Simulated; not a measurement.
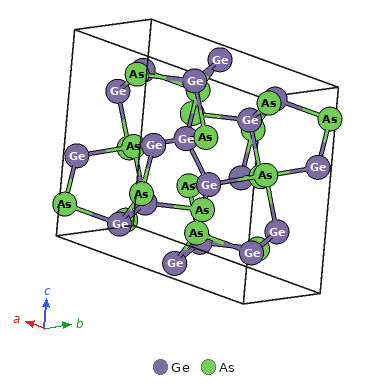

Ball-and-stick drawing of the structure, looking from a general direction. The conventional unit cell is outlined; an atom on or near a face, edge or corner is repeated at each equivalent position.

Cell constants: a = 15.242 Å, b = 3.830 Å, c = 9.410 Å, α = 90.00°, β = 99.12°, γ = 90.00°.

Pairs joined by sticks: As–Ge up to 3.11 Å, Ge–Ge up to 2.54 Å (cut-off distances).

The composition is GeAs.

Q: Identify the Bravais lattice.

A: Base-centred monoclinic.

Q: What is Ge bonded to?

A: Three As and one Ge in a distorted tetrahedral arrangement (about 2.5 Å to As, 2.5 Å to Ge).

Q: Which atoms are bonded to As?

A: Three Ge in a trigonal pyramidal arrangement at about 2.5 Å.

Q: In how many dimensions do the bonds extend?

A: The contacts within bonding distance build GeAs layers parallel to (20-1).

The starting point was a structure listed in the Materials Project. What is shown is the relaxed result from the program, DFT PBE+D3(BJ), scalar-relativistic, plane waves, PAW.

Timing: the PBE+D3(BJ) cell relaxation behind this (12 atoms in its input) took 2.2 min (wall time) on 2 threads of AMD EPYC 9R45 (Zen 5), with a peak memory of 3.4 GiB. The host was shared with other jobs. The program was a development build.
